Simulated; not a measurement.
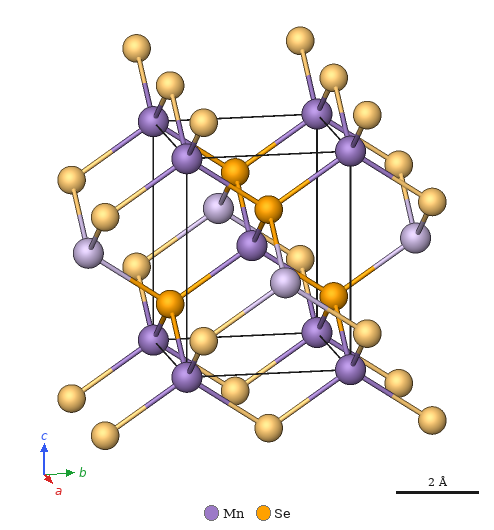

Drawn in the ball-and-stick manner and seen slightly off an axis. The conventional unit cell is drawn as a box. Neighbours across the faces are drawn wherever a bond reaches them, in fainter colours. Cell: a = 4.115 Å, b = 4.115 Å, c = 5.529 Å, α = 90.00°, β = 90.00°, γ = 90.00°.

What can be read from this drawing?

The material is MnSe. It is body-centred tetragonal, space group I-4m2 (No. 119). The cell has 4 atoms, namely 2 Mn, 2 Se. Each Mn is bonded to four Se in a tetrahedral arrangement at about 2.5 Å. Se bonds to four Mn in a tetrahedral arrangement at about 2.5 Å. The bonds build a three-dimensional framework.

Origin of the cell: a structure as deposited in the Crystallography Open Database. The cell was then strained or its atoms displaced on purpose. An electronic-structure calculation with the program was run on it.

At this level of theory the run's own cell isn't at rest (compressed, at 7 GPa), so its distances can differ from those at equilibrium, the more so the softer the solid.

The r2SCAN single point behind this (2 atoms in its input) took 92 s (wall time) on one thread of Arm Neoverse V1, with a peak memory of 0.64 GiB. Command: `dft run input.yaml --threads 1 --pin off --max-ram 2560MiB --backend cpu --events-out ev --progress --plain --runs-dir out`. The host was shared with other jobs. The program was a development build.
